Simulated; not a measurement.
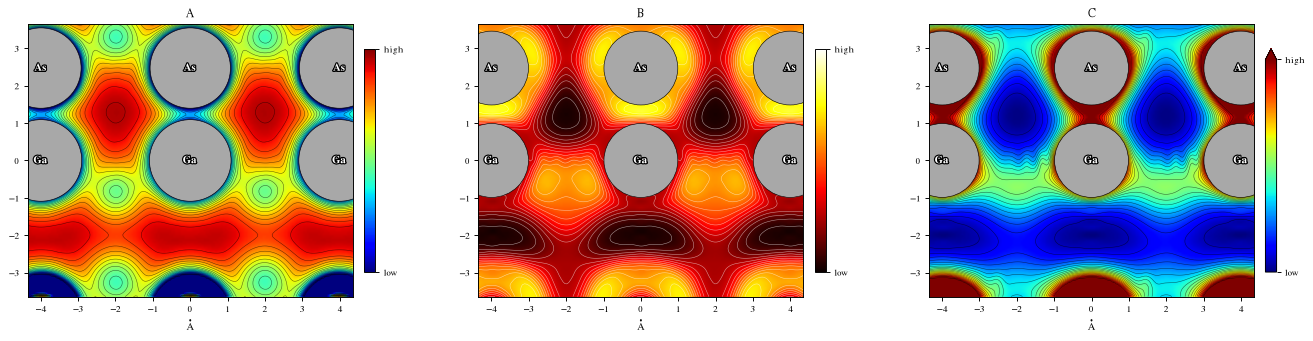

GaAs: 3 fields on the (010) plane of the conventional cell, with unlabelled colour scales. Grey discs cover the atomic cores.

Space group Cmc2₁; a structure from a database of computed crystals, not necessarily the ambient phase; started from the database structure prototype, which need not be the ambient phase; changed on purpose from its base cell (uniaxial y strain +2.5%).

Theory: DFT, PBE, plane waves, PAW.

> Which field does each panel show? The fields are: electron localisation function, electrostatic potential energy of an electron and valence pseudo-density.

Panel A: electrostatic potential energy of an electron (low next to the atoms, rising into the space between them). Panel B: electron localisation function. Panel C: valence pseudo-density. From the grid: Ga–As (2.47 Å): ρ at the midpoint is about 0.47 e/Å³; the ELF peaks at about 0.80 between the atoms, as expected for a shared electron pair.

The PBE single point behind this (4 atoms in its input) took 25 s of wall time on 4 threads of Intel Xeon at 2.5 GHz (Skylake/Cascade Lake), with a peak memory of 0.61 GiB. The host was shared, and the program was a development build.
